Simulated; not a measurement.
Start from this file.

```
Ta N
1.0
     5.55364    0.00000    0.00000
    -2.77682    4.80959    0.00000
     0.00000    0.00000    2.83209
Ta N
3 3
Direct
  0.00000 0.00000 0.00000
  0.33333 0.66667 0.50000
  0.66667 0.33333 0.50000
  0.50000 0.00000 0.00000
  0.50000 0.50000 0.00000
  0.00000 0.50000 0.00000
```

> What structure is this?

Formula: TaN. The atoms follow space group P6/mmm (No. 191); the Bravais lattice is primitive hexagonal. In the cell are 3 Ta, 3 N, which makes 3 formula units.

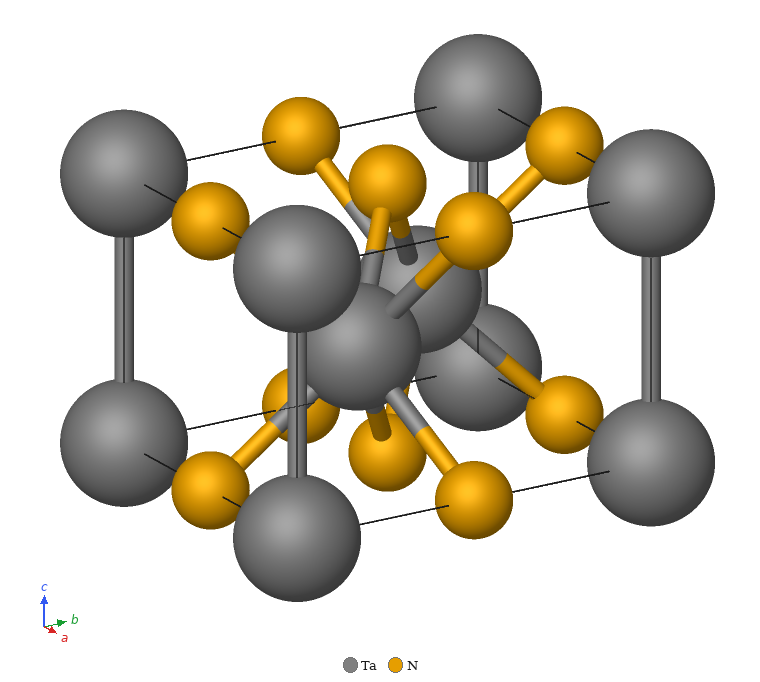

The figure gives a ball-and-stick picture of the atoms, viewed slightly off an axis. The lines enclose the conventional unit cell; boundary atoms appear with their images.

The structure was taken from a structure as deposited in the Crystallography Open Database. It was relaxed with DFT r2SCAN, scalar-relativistic, plane waves, PAW under a constraint or pressure on the cell, so some stress remains.

At this level of theory the cell isn't at rest (stretched, at -18 GPa), so its distances can differ from those at equilibrium, the more so the softer the solid.

Cost: the r2SCAN cell relaxation behind this (6 atoms in its input) took 2.2 min (wall time) on one thread of Intel Xeon Platinum 8488C (Sapphire Rapids), with a peak memory of 0.86 GiB. The host was shared, so the time is rough. The program was a development build.
